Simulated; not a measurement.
Given this structure:

```cif
data_structure
_symmetry_space_group_name_H-M 'F m -3 m'
_symmetry_Int_Tables_number 225
_cell_length_a 6.1969
_cell_length_b 6.1969
_cell_length_c 6.1969
_cell_angle_alpha 90.000
_cell_angle_beta 90.000
_cell_angle_gamma 90.000
_cell_volume 237.97
loop_
_atom_site_label
_atom_site_type_symbol
_atom_site_symmetry_multiplicity
_atom_site_Wyckoff_symbol
_atom_site_fract_x
_atom_site_fract_y
_atom_site_fract_z
_atom_site_occupancy
Tl1 Tl 4 a 0.00000 0.00000 0.00000 1
Cl1 Cl 4 b 0.50000 0.00000 0.00000 1
```

### Before looking at a picture, describe the arrangement of atoms.

The material is TlCl. The lattice is face-centred cubic and the space group Fm-3m (No. 225). In terms of structure types, this is rock salt (NaCl type). Cell content 4 Tl, 4 Cl; Z = 4. Around each Tl lie six Cl in an octahedral arrangement at 3.10 Å. Each Cl atom is coordinated by six Tl in an octahedral arrangement at 3.10 Å. The bonds build a three-dimensional framework.

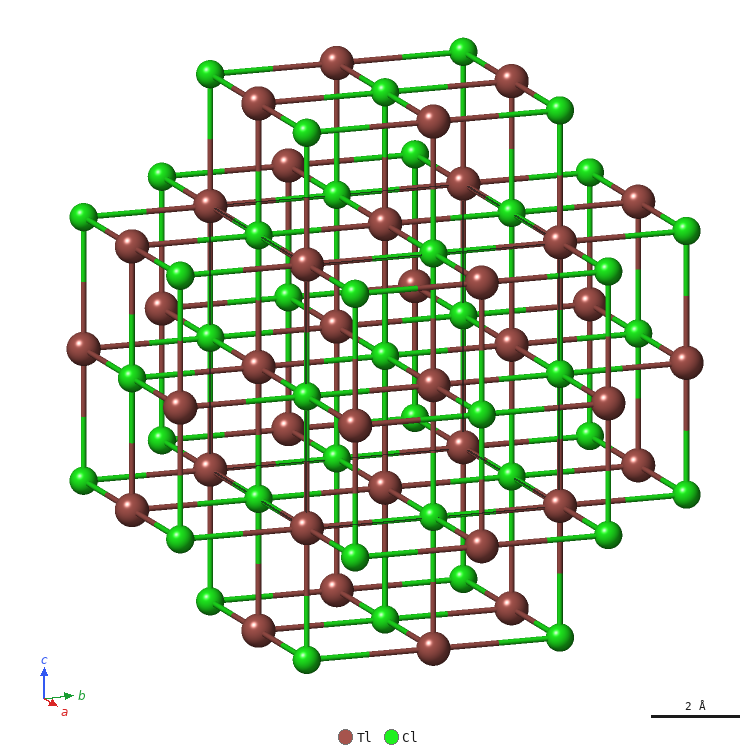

The figure gives a ball-and-stick picture of the atoms, viewed slightly off an axis. The parallelepiped is the conventional unit cell. Neighbours across the faces are drawn wherever a bond reaches them.

The cell started as a structure listed in the Materials Project. This is the structure after a relaxation with DFT LDA, scalar-relativistic, plane waves, PAW.

A run of the LDA cell relaxation behind this (2 atoms in its input) took 13 s of wall time on one thread (processor not recorded). The program was a development build.
